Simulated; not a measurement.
Crystal: Al2GaN3, the end point of a relaxation with DFT PBE, scalar-relativistic, plane waves, PAW.

```
Al Ga N
1.0
    11.57888    0.00000    0.00000
     0.00000    3.15832    0.00000
    -1.91606    0.00000    7.22934
Al Ga N
8 4 12
Cartesian
  4.3975 1.5792 2.8146
  3.0149 1.5792 5.6149
  1.7318 0.0000 3.2130
  0.4068 1.5792 0.8196
  10.1869 0.0000 2.8146
  8.8044 0.0000 5.6149
  7.5212 1.5792 3.2130
  6.1963 0.0000 0.8196
  3.0985 0.0000 0.4174
  -0.1141 1.5792 5.2164
  8.8880 1.5792 0.4174
  5.6754 0.0000 5.2164
  1.3507 0.0000 1.3392
  3.9396 0.0000 6.1655
  2.7003 1.5792 3.7229
  1.3389 1.5792 6.5153
  0.0228 0.0000 4.0752
  4.5286 0.0000 1.7616
  7.1401 1.5792 1.3392
  9.7290 1.5792 6.1655
  8.4897 0.0000 3.7229
  7.1283 0.0000 6.5153
  5.8122 1.5792 4.0752
  10.3180 1.5792 1.7616
```

What does its first Brillouin zone look like, and which path through it is standard?

It has a base-centred monoclinic lattice (mC; extended symbol mC1). The zone is a truncated octahedron in its combinatorial type: 14 faces (6 with 4 edges, 8 with 6 edges), 36 edges, 24 vertices. Path: Γ–C | C₂–Y₂–Γ–M₂–D | D₂–A–Γ | L₂–Γ–V₂.

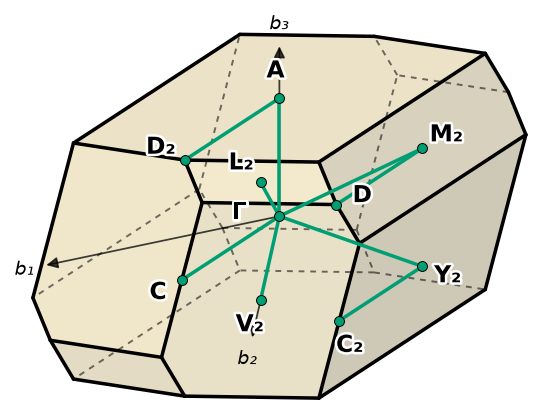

Labels and path follow the convention of Hinuma et al. (2017), as computed by seekpath; the arrows show the directions of the reciprocal primitive vectors b₁, b₂, b₃, in which coordinates are given; lengths include the factor 2π.

```json
{"point": "Γ", "k₁": "0", "k₂": "0", "k₃": "0", "length of k (1/Å)": "0.000"}
{"point": "Y₂", "k₁": "−1/2", "k₂": "1/2", "k₃": "0", "length of k (1/Å)": "0.561"}
{"point": "A", "k₁": "0", "k₂": "0", "k₃": "1/2", "length of k (1/Å)": "0.435"}
{"point": "M₂", "k₁": "−1/2", "k₂": "1/2", "k₃": "1/2", "length of k (1/Å)": "0.616"}
{"point": "V₂", "k₁": "0", "k₂": "1/2", "k₃": "0", "length of k (1/Å)": "1.034"}
{"point": "L₂", "k₁": "0", "k₂": "1/2", "k₃": "1/2", "length of k (1/Å)": "1.093"}
{"point": "C", "k₁": "0.270", "k₂": "0.270", "k₃": "0", "length of k (1/Å)": "1.074"}
{"point": "C₂", "k₁": "−0.270", "k₂": "0.730", "k₃": "0", "length of k (1/Å)": "1.074"}
{"point": "D", "k₁": "−0.262", "k₂": "0.738", "k₃": "1/2", "length of k (1/Å)": "1.129"}
{"point": "D₂", "k₁": "0.262", "k₂": "0.262", "k₃": "1/2", "length of k (1/Å)": "1.129"}
```

Timing: the PBE cell relaxation behind this (12 atoms in its input) took 15 s of wall time on 4 threads of AMD EPYC 9R45 (Zen 5). Command: `dft run input.yaml --threads 4 --pin off --max-ram 8192MiB --backend cpu --events-out ev --progress --plain --runs-dir out`. The host was shared with other jobs. The program was a development build.
